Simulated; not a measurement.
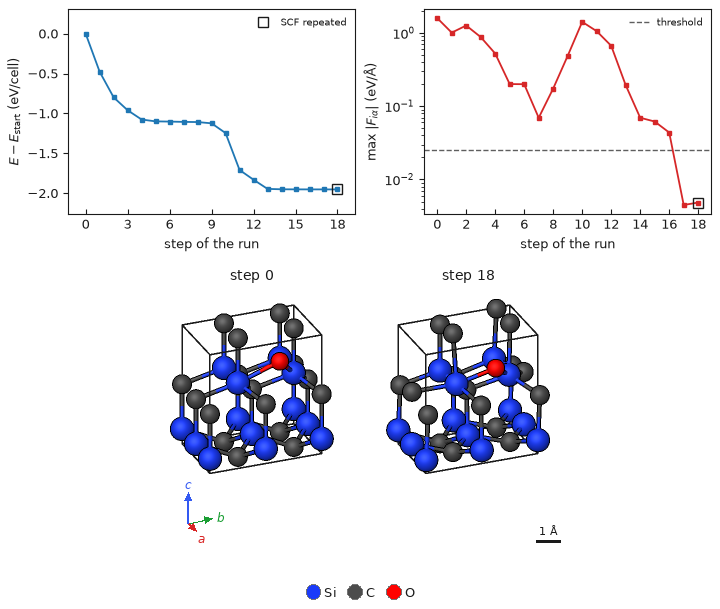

First and last geometry of a relaxation of a defect cell of composition Si₈C₈O (coarse preliminary run), with the history of the run. A ball-and-stick model of the cell of the calculation, reduced to other axes (origin shifted), seen slightly off an axis. Lengths and directions refer to the drawn axes.

Case: O interstitial, charge +0, atoms relaxed at the host's cell.

Method: DFT PBE, scalar-relativistic, plane waves, PAW. (plane-wave cutoff 420 eV; k-point mesh 1 × 1 × 1; occupations gaussian; smearing width 0.01 eV; no spin polarisation; atoms relaxed in a fixed cell; force threshold 0.025 eV/Å; at most 45 steps)

Q: Did the run converge, and what did it change?

A: It converged. Over 17 accepted moves (18 points after the start) the energy falls by 1.952 eV per cell of the calculation. The largest force component goes from 1.6 to 0.0048 eV/Å. 1 step only repeated the SCF at the same geometry. The atom that moves furthest is a C atom (0.31 Å along +c). By element the largest moves are C 0.31 Å, O 0.29 Å, Si 0.13 Å. The cell stays as it was. Near-neighbour distances that change, for instance: C–Si 1.907 → 2.239 Å, C–Si 1.907 → 2.171 Å, O–Si 1.976 → 1.778 Å, C–Si 1.893 → 1.783 Å. Bond angles that change, for instance: C–Si–C 109.4° → 93.7°, Si–C–Si 109.4° → 99.3°, C–Si–O 64.6° → 74.1°. Cost: 8.7 s on 4 threads of Arm Neoverse V2, on a shared host, peak memory 0.33 GiB.

Limits of the set-up: the periodic images lie only 5.1 Å apart, so the values are limited by the cell's size.
